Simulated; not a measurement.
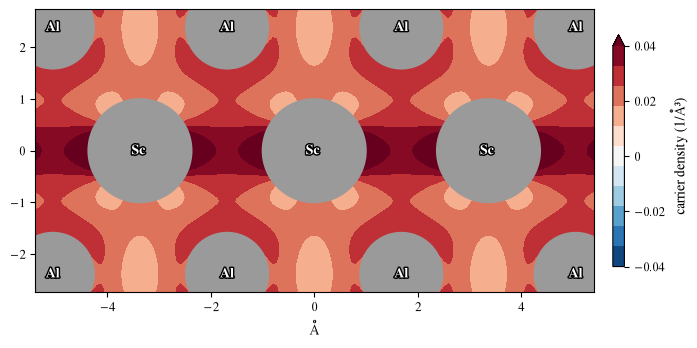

Figure. ScAl. Where the extra electron sits when 0.25 electron is added to the 2-atom cell of the calculation (uniform compensating background, atoms fixed); the change of density for each carrier, counted positive where the carrier is: a map on the (101̄) plane of the conventional cell, with grey discs over the atomic cores. Cores are masked to 1.0 Å (Sc) and 0.8 Å (Al).

Space group Pm-3m. The cell comes from a database of computed structures, not from a measurement.

These are results of an electronic-structure code, DFT PBE, scalar-relativistic, plane waves, PAW, not measurements.

Core electrons are frozen (PAW), so the fields are smoothed inside the atomic spheres.

Where does the doped charge go?

Answer. The added electron is spread through the whole cell, and no element is preferred much beyond its share of the volume; the electrons' screening of the uniform background evens it out.
Over the whole cell, outside the cores, it is densest 1.1 Å from a scandium nucleus.
The counter-flow of charge adds up to under 0.1 e for each carrier.
These are shares of the net change, screening included; the states that take the carrier can be more concentrated.
This is very heavy doping, far beyond the dilute limit.

Cost: two timed runs behind this (inputs of 2 atoms) took 15 s of wall time each, on one thread of Arm Neoverse N1. Launch command: `dft run input.yaml --threads 1 --pin off --max-ram 2560MiB --backend cpu --events-out ev --progress --plain --runs-dir out`. The hosts were shared, and the program was a development build.
